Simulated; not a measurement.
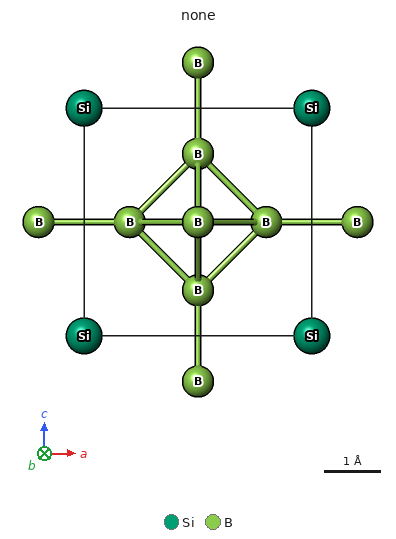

Crystalline SiB$_{6}$ (set up in Pm-3m), relaxed (cell and atoms) with several dispersion corrections. The picture shows the result with none. The picture is a ball-and-stick view of the cell of the calculation, seen along the b axis.

Computed with an electronic-structure code: PBE, built-in PAW. Settings: plane-wave cutoff 420 eV; k-point mesh 7 × 7 × 7; occupations fermi-dirac; smearing width 0.05 eV; no spin polarisation; cell and atoms relaxed; force threshold 0.01 eV/Å.

```csv
dispersion correction,volume (Å³/atom),a (Å)
none,10.085,4.133
D4,9.833,4.098
D3(BJ),?,?
D3(BJ)-ATM,9.885,4.105
```

> Estimate the missing row from the others, and compare with the calculation.

With D3(BJ) the volume falls between D4 (9.833) and D3(BJ)-ATM (9.885). The calculation gives 9.859 Å³/atom (a = 4.102 Å). In order of volume: D4 < D3(BJ) < D3(BJ)-ATM < none; the spread is 2.6 %.

Whether another phase lies lower wasn't checked.

Time and hardware: 4 timed runs behind this (inputs of 7 atoms) took 3.7 to 6.7 s of wall time each, on 4 threads of Arm Neoverse V1. The hosts were shared with other jobs. The program was a development build.
